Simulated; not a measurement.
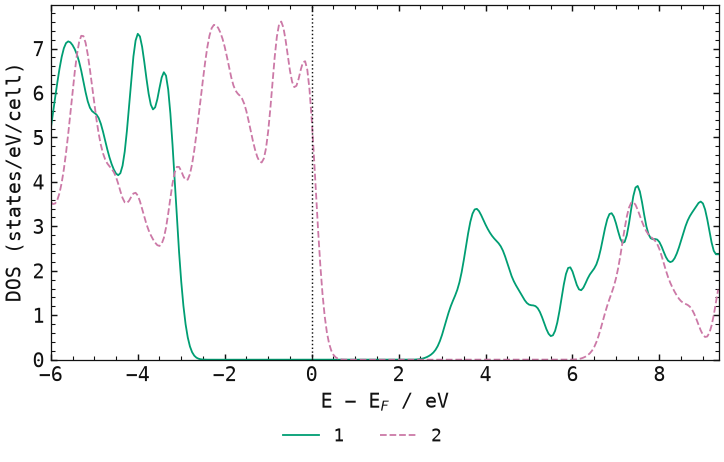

Densities of states of two runs on AlBO3, space group R-3c (No. 167), 10 atoms in the cell, each from its own Fermi level, built from the levels of each run's k mesh with Gaussians 0.4 eV wide, which blur the band edges.

Base run: DFT with PBE, PAW plane waves, no spin polarisation, 5×5×5 k mesh, 420 eV cutoff, Fermi-Dirac smearing of 0.1 eV.

The second run changes scf.initial_density.chi_scale from the default to 0.3 and total_charge from the default to 1.

**Which curve is the changed run?**

Curve 2. The base run has a gap of 5.77 eV on its mesh; the changed run has no gap on its mesh. Removing an electron puts the Fermi level into the valence band.

On the base run: The atoms aren't at rest in this cell (largest force 0.4 eV/Å), so the relaxed material can differ.

Cost: of two timed runs behind this (inputs of 10 atoms), the shorter needed 4 s of wall time and the longer 4.1 s, on one thread (processor not recorded). The program was a development build.
